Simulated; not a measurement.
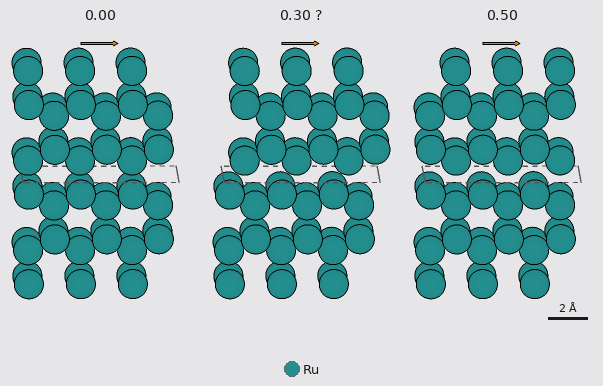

A crystal of Ru (P6_3/mmc): the crystal above a cut along the (1 0 0) plane of the conventional cell (between a plane of Ru below and one of Ru above, 1.57 Å apart) is slid rigidly by fractions of an in-plane lattice vector 2.72 Å long (a generalised stacking fault). One cut stands in each cell, which starts 9.4 Å high; nothing is relaxed, and the dashed outline marks the cut, the arrow on top the direction of slip. The picture is a spheres-only view of the layers on both sides of the cut, seen from the side, nearly along the cut plane.

Theory: DFT PBE, scalar-relativistic, plane waves, PAW. (plane-wave cutoff 420 eV; k-point mesh 21 × 14 × 7; occupations gaussian; smearing width 0.15 eV; no spin polarisation). Energies (free energies at the smearing named) are counted from the relaxed crystal.

```
slip (fraction of the lattice vector)  γ (mJ/m²)
                                 0.00          0
                                 0.10        250
                                 0.20        855
                                 0.30          ?
                                 0.40       1770
                                 0.50       1837
```

**One row is withheld. What is its energy?**

A straight line between the two neighbours gives 1312 mJ/m². A cubic through the four nearest rows (0.10, 0.20, 0.40, 0.50) gives, with Lagrange weights, (−0.1667)(250) + (0.6667)(855) + (0.6667)(1770) + (−0.1667)(1837) = 1402 mJ/m². The calculation gives 1455 mJ/m², so the cubic is 53 mJ/m² too low and the straight line 143 mJ/m² too low, as the curve bends downwards here.

The whole profile:

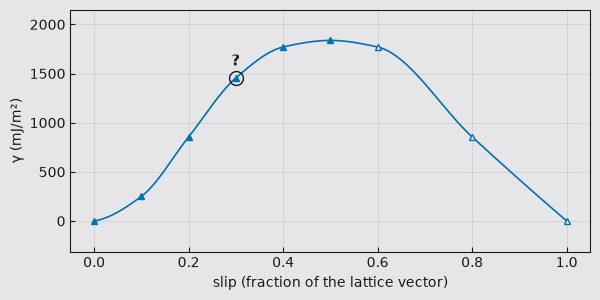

Time and hardware: 6 of the runs behind this (PBE single point; inputs of 8 atoms) took 50 to 66 s of wall time each (median 65 s), on 2 threads of Intel Xeon Platinum 8488C (Sapphire Rapids). Launch command: `dft run input.yaml --threads 2 --pin off --max-ram 5120MiB --backend cpu --events-out ev --progress --plain --runs-dir out`. The hosts were shared, so the times are rough. The program was a development build.
